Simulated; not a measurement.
**Single-point calculation of AlGaP₂**

AlGaP₂ (slab, 12 atoms in the cell), computed with DFT PBEsol, scalar-relativistic, plane waves, PAW, no spin polarisation.

The structure derives from a Materials Project entry. It belongs to a series of runs on one base structure; here: cutoff: 120. Figures and captions count atoms from 1; the log counts them from 0 in places.

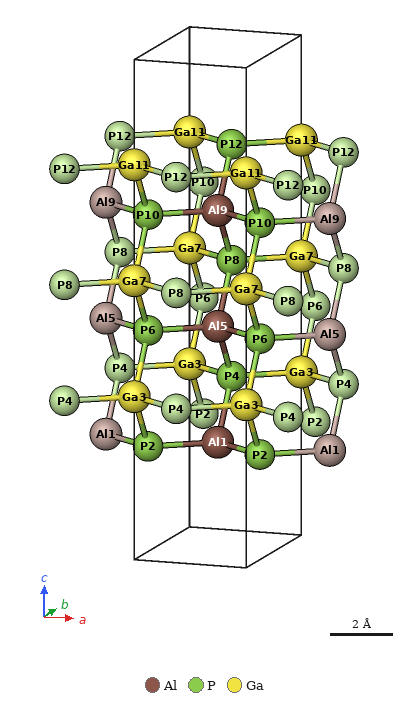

The structure as given in the input (ball-and-stick view of the cell of the calculation, with the vacuum cut short, seen slightly off an axis; neighbours outside the cell are drawn fainter; atoms are numbered from 1 in the order of the input).

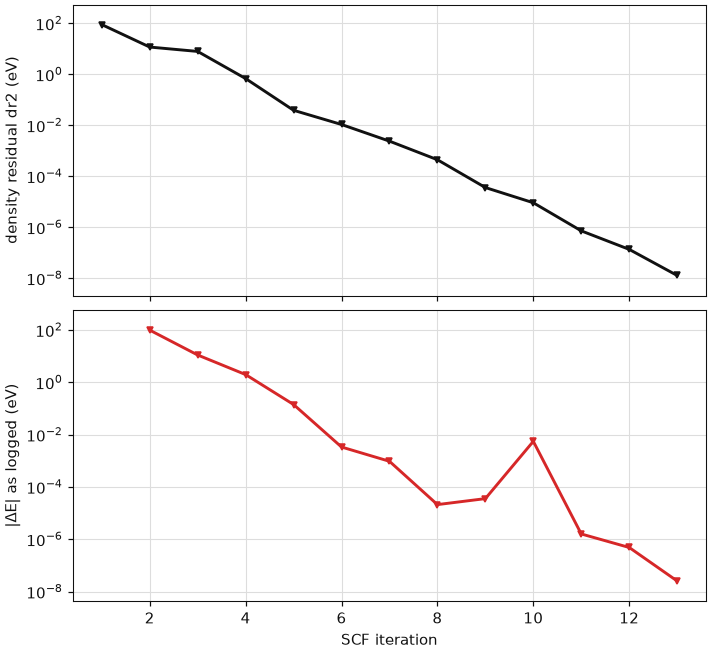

Convergence of the self-consistent field: density residual dr2 and size of the energy change against the SCF iteration. The residual falls at every step.

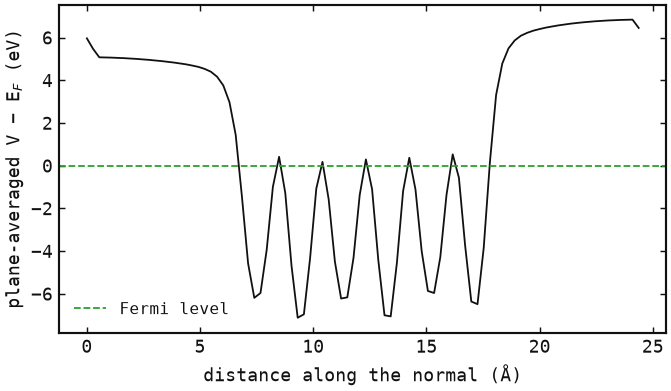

Plane average of the electrostatic potential energy of an electron across the cell, from the Fermi level. The vacuum level lies 6.81 eV above the Fermi level on the upper side and 5.06 eV on the lower.

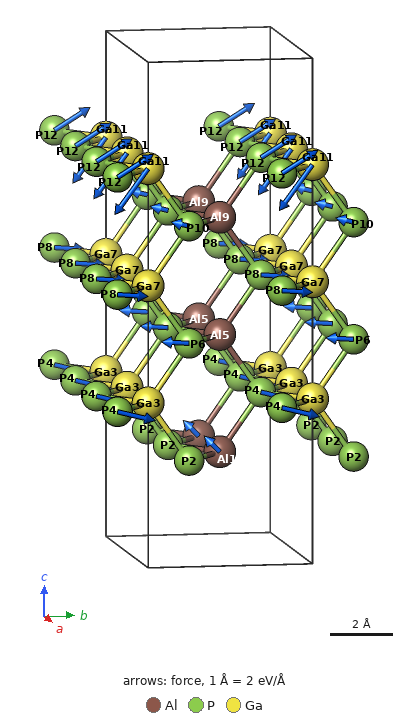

Forces on the atoms as blue arrows (ball-and-stick view of the 2 × 1 repeat of the cell, with the vacuum cut short, seen slightly off an axis; bonded neighbours outside the cell are drawn too; atoms are numbered from 1 in the order of the input); the smallest are left out. The largest act on Ga11 (3.76 eV/Å); P12 (2.83 eV/Å); P4 (2.62 eV/Å); P8 (2.09 eV/Å), among others. The geometry is not a stationary point of this energy.

The input that produced these results follows, with the program's output.

### The input
```yaml
crystal:
  lattice:
    - [3.8590823632, 0.0, 0.0]
    - [0.0, 5.4523479511, 0.0]
    - [0.0, 0.0, 24.647705908]
  atoms:
    - { symbol: Al, position: [0.5, 0.5, 0.3042879539] }
    - { symbol: P, position: [0.0, 0.2496783483, 0.3042879539] }
    - { symbol: Ga, position: [0.0, 0.0, 0.3825727724] }
    - { symbol: P, position: [0.5, 0.7503216517, 0.3825727724] }
    - { symbol: Al, position: [0.5, 0.5, 0.4608575908] }
    - { symbol: P, position: [0.0, 0.2496783483, 0.4608575908] }
    - { symbol: Ga, position: [0.0, 0.0, 0.5391424092] }
    - { symbol: P, position: [0.5, 0.7503216517, 0.5391424092] }
    - { symbol: Al, position: [0.5, 0.5, 0.6174272276] }
    - { symbol: P, position: [0.0, 0.2496783483, 0.6174272276] }
    - { symbol: Ga, position: [0.0, 0.0, 0.6957120461] }
    - { symbol: P, position: [0.5, 0.7503216517, 0.6957120461] }
basis:
  ecutwfc: 120
kpoints:
  mp_grid: { grid: [7, 5, 1] }
hamiltonian:
  xc: pbesol
scf:
  occupations: { method: gaussian, width: 0.05 }
  max_iter: 62
output:
  forces: true
  stress: true
  eigenvalues: true
efield:
  axis: 3
  dipole_correction: true
  ramp_width: 0.04
```

Command:
```bash
dft run input.yaml --threads 1 --pin off --max-ram 2560MiB --backend cpu --events-out ev --progress --plain --runs-dir out
```

### What the program printed
```
Warning: basis.ecutwfc = 120 eV is below the records' recommended 420 eV, and the density's cutoff is lower with it unless basis.ecutrho_ratio is high enough to keep the records' density cutoff: compare with a run at a higher cutoff
Engine: dft, x86_64-unknown-linux-gnu
Pseudopotentials: kind: paw
Pseudopotential: Al, paw, valence charge 3, recommended cutoff 420 eV (normal), Al.paw
Pseudopotential: P, paw, valence charge 5, recommended cutoff 420 eV (normal), P.paw
Pseudopotential: Ga, paw, valence charge 13, recommended cutoff 420 eV (normal), Ga.paw
Functional definition: PBEsol
  exchange = pbesol_x
  correlation = pbesol_c
Crystal: 12 atoms, lattice volume = 518.614 Å³
Basis set: ecut = 120 eV, 1543 PW (Γ), exchange–correlation on 30×40×180 points (8 copies of the dense FFT grid, shifted against one another)
Bands: 51, of which v1, the nominal top of the filled ones, is band 39 counted from 1 (38 counted from 0)
Symmetry: 2 space group operations
Space group: Pm (ITA 6), of the structure as read, at distance tolerance 8.0e-5 Å
k-points: 12 of 35 (time reversal used)
Non-local potential: Al, projectors of the file, l = 0: 2, l = 1: 2, l = 2: 1
Non-local potential: P, projectors of the file, l = 0: 2, l = 1: 2, l = 2: 2
Non-local potential: Ga, projectors of the file, l = 0: 2, l = 1: 2, l = 2: 3, l = 3: 1
PAW form: soft (Blöchl's): semilocal exchange-correlation on the pseudo side does not see the compensation charge
PAW frozen core: Al, regenerated for the run's functional, and the local potential with it (the file was generated under x = pbe(κ = 0.804, μ = 0.2195149727645171), c = pbe(β = 0.06672455060314922))
PAW frozen core: P, regenerated for the run's functional, and the local potential with it (the file was generated under x = pbe(κ = 0.804, μ = 0.2195149727645171), c = pbe(β = 0.06672455060314922))
PAW frozen core: Ga, regenerated for the run's functional, and the local potential with it (the file was generated under x = pbe(κ = 0.804, μ = 0.2195149727645171), c = pbe(β = 0.06672455060314922))
PAW one-centre angular grid: Al, 110 points (default); XC on 64 Gauss nodes
PAW one-centre angular grid: P, 110 points (default); XC on 64 Gauss nodes
PAW one-centre angular grid: Ga, 590 points (default); XC on 64 Gauss nodes
Initial density: superposition of atomic densities (neutral atoms: chi_scale 0, normalization atom), corrected by the library's trained network
Initial wavefunctions: pseudopotential atomic-orbital guess
Functional: x = pbesol(κ = 0.804, μ = 0.12345679012345678), c = pbesol(β = 0.046)
SCF iter   1: F=—  HF=-17069.958753 eV  |F-HF|=—  |Δ(HF+E_count)|=         —  Δρ=1.90e-1  dr2=8.99e1  ethr=1.77e-3  p=-0.037 e·Å  D=-1.28e-2 V/Å  ΔV_dip=0.32 eV  dr2_dipole=3.44e-3  V_vac-E_F(+/−)=4.29/3.97 eV  ⟨swp⟩=6.8  Hψ=2783  notcnv=0  defer=10
efield: sawtooth ramp at fractional position 0.9800 (placed from the atoms, in the widest stretch of the axis that holds none; the zero of the levels goes with the place), width 0.0400; the density the first Hamiltonian is built on has a dipole p = -0.037 e·Å; the dipole correction subtracts the counter field D = -1.28e-2 V/Å, which shifts the + side's vacuum level by +0.32 eV against the − side's; the planar-averaged density in the ramp window peaks in size at 6.4e-4 e/Å³
preconditioner: auto → Resta (q_TF=auto, 1.990 Å⁻¹)  ε∞=3.1  [insulator: Δε(μ)=0.649 eV  Ē_g=9.990 eV  σ=0.050 eV  W_gap=1.00  n_scr=58 (ndim 8)  ℏωp=14.4 eV  f_vac=0.379  D(μ)=0.00/eV (n_scr^D=0)  ε∞_Penn≈3.1  vacuum switching on, ρ_ref=7.2e-3 e/Å³]
SCF iter   2: F=—  HF=-16970.753313 eV  |F-HF|=—  |Δ(HF+E_count)|=    9.92e1  Δρ=6.24e-2  dr2=1.18e1  ethr=1.77e-3  p=-0.087 e·Å  D=-3.03e-2 V/Å  ΔV_dip=0.75 eV  dr2_dipole=1.28e-1  V_vac-E_F(+/−)=5.71/4.97 eV  ⟨swp⟩=4.0  Hψ=1858  notcnv=0  defer=84
preconditioner: auto → LDOS  [insulator: Δε(μ)=0.099 eV  Ē_g=8.021 eV  σ=0.050 eV  W_gap=0.62  n_scr=58 (ndim 8)  ℏωp=11.3 eV  f_vac=0.376  D(μ)=7.15/eV (n_scr^D=30)  ε∞_Penn≈3.0  β→1.0]
SCF iter   3: F=—  HF=-16959.691431 eV  |F-HF|=—  |Δ(HF+E_count)|=    1.11e1  Δρ=1.96e-2  dr2=7.95e0  ethr=1.77e-3  p=-0.329 e·Å  D=-1.15e-1 V/Å  ΔV_dip=2.83 eV  dr2_dipole=3.54e-1  V_vac-E_F(+/−)=6.57/3.74 eV  ⟨swp⟩=4.3  Hψ=1601  notcnv=0  defer=64
SCF iter   4: F=—  HF=-16957.709370 eV  |F-HF|=—  |Δ(HF+E_count)|=    1.98e0  Δρ=6.67e-3  dr2=6.86e-1  ethr=1.77e-3  p=-0.210 e·Å  D=-7.32e-2 V/Å  ΔV_dip=1.81 eV  dr2_dipole=4.92e-3  V_vac-E_F(+/−)=6.68/4.88 eV  ⟨swp⟩=3.8  Hψ=1548  notcnv=0  defer=84
SCF iter   5: F=—  HF=-16957.567570 eV  |F-HF|=—  |Δ(HF+E_count)|=   1.42e-1  Δρ=1.75e-3  dr2=3.90e-2  ethr=8.79e-4  p=-0.222 e·Å  D=-7.73e-2 V/Å  ΔV_dip=1.91 eV  dr2_dipole=1.11e-2  V_vac-E_F(+/−)=6.79/4.89 eV  ⟨swp⟩=2.9  Hψ=861  notcnv=0  defer=84
SCF iter   6: F=—  HF=-16957.570936 eV  |F-HF|=—  |Δ(HF+E_count)|=   3.37e-3  Δρ=7.37e-4  dr2=1.08e-2  ethr=5.00e-5  p=-0.215 e·Å  D=-7.51e-2 V/Å  ΔV_dip=1.85 eV  dr2_dipole=3.50e-3  V_vac-E_F(+/−)=6.81/4.97 eV  ⟨swp⟩=2.0  Hψ=893  notcnv=0  defer=87
SCF iter   7: F=—  HF=-16957.571895 eV  |F-HF|=—  |Δ(HF+E_count)|=   9.59e-4  Δρ=2.96e-4  dr2=2.40e-3  ethr=1.39e-5  p=-0.212 e·Å  D=-7.39e-2 V/Å  ΔV_dip=1.82 eV  dr2_dipole=1.23e-3  V_vac-E_F(+/−)=6.82/5.01 eV  ⟨swp⟩=2.0  Hψ=732  notcnv=0  defer=87
SCF iter   8: F=—  HF=-16957.571874 eV  |F-HF|=—  |Δ(HF+E_count)|=   2.12e-5  Δρ=1.24e-4  dr2=4.48e-4  ethr=3.08e-6  p=-0.207 e·Å  D=-7.23e-2 V/Å  ΔV_dip=1.78 eV  dr2_dipole=1.49e-4  V_vac-E_F(+/−)=6.82/5.05 eV  ⟨swp⟩=2.0  Hψ=712  notcnv=0  defer=87
SCF iter   9: F=—  HF=-16957.571910 eV  |F-HF|=—  |Δ(HF+E_count)|=   3.59e-5  Δρ=6.44e-5  dr2=3.63e-5  ethr=5.75e-7  p=-0.206 e·Å  D=-7.19e-2 V/Å  ΔV_dip=1.77 eV  dr2_dipole=1.38e-5  V_vac-E_F(+/−)=6.82/5.06 eV  ⟨swp⟩=2.1  Hψ=792  notcnv=0  defer=87
SCF iter  10: F=—  HF=-16957.577458 eV  |F-HF|=—  |Δ(HF+E_count)|=   5.55e-3  Δρ=3.19e-5  dr2=9.19e-6  ethr=4.65e-8  p=-0.205 e·Å  D=-7.17e-2 V/Å  ΔV_dip=1.77 eV  dr2_dipole=1.15e-6  V_vac-E_F(+/−)=6.82/5.06 eV  ⟨swp⟩=2.0  Hψ=1036  notcnv=0  defer=87
SCF iter  11: F=—  HF=-16957.577460 eV  |F-HF|=—  |Δ(HF+E_count)|=   1.60e-6  Δρ=1.13e-5  dr2=7.25e-7  ethr=1.18e-8  p=-0.205 e·Å  D=-7.16e-2 V/Å  ΔV_dip=1.76 eV  dr2_dipole=8.97e-8  V_vac-E_F(+/−)=6.82/5.06 eV  ⟨swp⟩=2.0  Hψ=697  notcnv=0  defer=87
SCF iter  12: F=—  HF=-16957.577460 eV  |F-HF|=—  |Δ(HF+E_count)|=   4.87e-7  Δρ=3.25e-6  dr2=1.36e-7  ethr=9.29e-10  p=-0.205 e·Å  D=-7.16e-2 V/Å  ΔV_dip=1.76 eV  dr2_dipole=1.15e-9  V_vac-E_F(+/−)=6.82/5.06 eV  ⟨swp⟩=2.0  Hψ=780  notcnv=0  defer=87
SCF iter  13: F=-16957.577460 eV  HF=-16957.577460 eV  |F-HF|=3.80e-9  |Δ(HF+E_count)|=   2.55e-8  Δρ=1.21e-6  dr2=1.29e-8  ethr=1.28e-10  p=-0.205 e·Å  D=-7.16e-2 V/Å  ΔV_dip=1.76 eV  dr2_dipole=8.60e-10  V_vac-E_F(+/−)=6.82/5.06 eV  ⟨swp⟩=15.7  Hψ=3256  notcnv=0
WARN: efield: at this solve's end the planar-averaged density reaches 7.39e-4 e/Å³ inside the ramp window [0.9394, 0.0606] (bound 1e-5 e/Å³), and -2.51e-4 e/Å³ on another of its planes; by the running means of the window's planes the mean density over a ramp is at most 4.08e-4 e/Å³, which is held to the bound (the quickstart, § The vacuum guard, A window that rings); the window's nearer edge stands 6.01 Å from this solve's nearest atom along the axis. Its work functions, free energy, forces, stress, dipole, levels and responses can be off, and this figure does not tell by how much. The cell may have no vacuum along `efield.axis`. A short vacuum, a low `basis.ecutwfc` or `basis.ecutrho_ratio` and negative occupations (`scf.occupations.method`) can put density there. See the manual's quickstart, § The vacuum guard
SCF 1 converged in 13 iterations: F = -16957.577460 eV  dr2 = 1.29e-8
  greatest PAW one-centre occupation: 1.062 electrons in one spin orbital (limit 2), on the Ga atom at site 10 (counted from 0), in its partial waves of l = 2
SCF converged after 13 iterations
Free energy (F): -16957.577460 eV
Harris-Foulkes:  -16957.577460 eV  (|F-HF|=3.80e-9)
Internal energy: -16957.577447 eV  (E = F + TS)
E sigma→0 (E₀):  -16957.577454 eV
Entropy (-TS):   -0.000013 eV (-0.001 meV/atom)
Fermi energy:    -0.115745 eV
Dipole field:    D = -0.071545 V/Å  (p = -0.205052 e·Å, saw-weighted, corrected)
Work function:   Φ+ = 6.8149 eV (in doubt: plateau slope 5.7e-2 eV/Å)   Φ− = 5.0601 eV (in doubt: plateau slope 4.6e-2 eV/Å)
Levels:          The Fermi level and band energies are counted from a zero that moves with the ramp; work functions are not
Vacuum region:   at the solve's end the planar-averaged density reaches 7.39e-4 e/Å³ inside the ramp window [0.9394, 0.0606] (bound 1e-5 e/Å³), and -2.51e-4 e/Å³ on another of its planes; by the running means of the window's planes the mean density over a ramp is at most 4.08e-4 e/Å³, which is held to the bound (the quickstart, § The vacuum guard, A window that rings)
--- Per-component energies (eV) ---
  E_band       = -1112.871343
  E_kinetic    = 1060.796120
  E_local      = -38092.467381  (includes V_loc(G=0)·N_el)
  E_nonlocal   = 1623.358914
  E_hartree    = 18318.272390
  E_xc         = -739.123911
  E_vxc        = -686.758066  (∫ρ·V_xc dr)
  E_paw        = -10609.804423  (= ΣΔE_a)
  E_vpaw       = -1651.941528  (= ΣTr[D̂ρ^β])
  E_aug_tail   = -4.487367  (compensation charges beyond the density's cutoff)
  E_efield     = 0.007335  (sawtooth field / dipole correction)
  E_vefield    = 2.085412  (∫n·V_field dr)
  E_ewald      = 11482.947948
  E_core_change = 2.922927  (= ΣΔE_core)
  E_smearing   = -0.000013  (= −TS)
  E_closure    = -0.000000  (closes the sum)
  Σ components = -16957.577460   (vs F -16957.577460, Δ=0.00e0)
--- Forces (eV/Å), atoms counted from 1 ---
  atom   1  Al     0.00000000    -1.07659048     1.09910853
  atom   2  P      0.00000000    -0.60999501     0.04606736
  atom   3  Ga     0.00000000     0.26203924     0.53011849
  atom   4  P      0.00000000     2.54118987    -0.65610722
  atom   5  Al     0.00000000    -0.20440001     0.16653466
  atom   6  P      0.00000000    -1.89533869     0.15101324
  atom   7  Ga     0.00000000    -0.21297039    -0.05045600
  atom   8  P      0.00000000     2.07782441    -0.17455474
  atom   9  Al     0.00000000     0.18236675     0.11114776
  atom  10  P      0.00000000    -1.23940298     0.32499451
  atom  11  Ga     0.00000000    -2.23883334    -3.02327531
  atom  12  P      0.00000000     2.41437467     1.48245883
  max |Σ_I F_I| component: 7.05e-3 eV/Å
--- Stress (GPa, compression-positive) ---
       -5.662122       0.000000       0.000000
        0.000000      -5.571409       0.488776
        0.000000       0.488777      -4.861895
  P = ⅓ Tr σ = -5.3651 GPa (-53.651 kbar)
--- Band table (eV; the first three rows and the last of 12) ---
  k-point 0: bands = ["-30.6281", "-30.4016", "-30.3406", "-30.2575", "-29.7254", "-29.1341", "-28.9137", "-28.8697", "-28.6738", "-28.4853", "-28.2154", "-28.1938", "-27.8473", "-27.8047", "-27.4989", "-12.0570", "-11.4900", "-10.5758", "-9.4144", "-8.7795", "-8.6627", "-7.3163", "-6.9453", "-5.9481", "-4.1895", "-3.9752", "-3.9261", "-3.1075", "-2.9261", "-2.7188", "-2.4685", "-2.4130", "-1.7663", "-1.6522", "-1.1272", "-0.7298", "-0.7104", "-0.5181", "-0.4582", "0.4378", "1.0628", "1.3758", "1.8820", "2.4613", "2.6246", "3.1915", "3.2888", "3.5490", "3.6824", "4.0000", "4.1378"]
  k-point 1: bands = ["-30.8266", "-30.6073", "-30.3330", "-29.8108", "-29.7784", "-29.5084", "-29.4597", "-29.4195", "-29.2306", "-29.1261", "-28.9180", "-28.7873", "-28.4419", "-28.1593", "-28.0602", "-11.9272", "-11.3640", "-10.4953", "-9.5988", "-9.3327", "-9.1797", "-6.7855", "-6.5597", "-6.0056", "-4.9355", "-3.7074", "-3.3615", "-3.2067", "-2.7987", "-2.6286", "-2.3666", "-1.9720", "-1.8690", "-1.7146", "-1.1938", "-0.9570", "-0.8012", "-0.7997", "-0.3807", "0.5973", "0.7748", "1.3949", "1.6847", "2.4423", "2.7127", "3.1557", "3.2210", "3.4885", "4.0394", "4.0513", "4.1827"]
  k-point 2: bands = ["-30.5876", "-30.3317", "-30.0976", "-30.0637", "-29.9985", "-29.7692", "-29.5087", "-29.1794", "-29.0984", "-29.0492", "-28.7589", "-28.5274", "-28.3809", "-28.2884", "-28.0226", "-11.5630", "-11.0508", "-10.4258", "-10.3100", "-9.8051", "-9.4729", "-6.8106", "-6.0488", "-5.5465", "-5.1093", "-4.3626", "-3.2145", "-2.5256", "-2.4472", "-2.3012", "-2.1017", "-1.8489", "-1.6447", "-1.5875", "-1.5741", "-1.2013", "-1.1399", "-0.9108", "-0.3386", "0.2439", "0.5675", "1.2542", "1.9040", "2.2902", "2.9149", "3.2798", "3.3848", "3.6866", "4.0719", "4.1718", "4.2868"]
  k-point 11: bands = ["-30.1092", "-29.6150", "-29.5260", "-29.4472", "-29.1757", "-29.0516", "-28.9015", "-28.5783", "-28.5585", "-28.4448", "-28.3318", "-28.1326", "-27.9459", "-27.5255", "-26.2167", "-10.4377", "-9.8430", "-9.6578", "-9.2290", "-8.8171", "-8.3482", "-7.5698", "-7.2491", "-6.9944", "-5.9684", "-5.6008", "-5.5386", "-4.0585", "-3.7499", "-3.3930", "-3.1892", "-2.8426", "-2.6632", "-2.3763", "-2.2069", "-2.0536", "-1.7236", "-0.8019", "-0.3112", "0.0091", "0.8288", "1.8281", "2.3672", "3.3821", "3.6621", "3.7721", "4.0012", "4.1009", "4.4141", "4.5888", "4.8015"]
```

### Key numbers

| quantity | value |
| --- | --- |
| outcome | converged |
| electrons treated | 78 |
| free energy | −16957.5775 eV |
| vacuum level above the Fermi level, top face | 6.81 eV |
| vacuum level above the Fermi level, bottom face | 5.06 eV |
| Fermi energy | −0.116 eV |
| gap on the k-point mesh | 0.25 eV |
| work function (upper face) | 6.81 eV |
| largest force (length of the vector) | 3.762 eV/Å |
| hardware | 1 thread of Intel Xeon @ 2.50GHz (Skylake/Cascade Lake), 189 GiB of memory available, shared host |
| wall time | 18 s |
| peak memory | 0.35 GiB |

### Notes

The program warns: the cutoff is below the recommended one; the density in the vacuum is higher than it should be, so vacuum levels may be off.
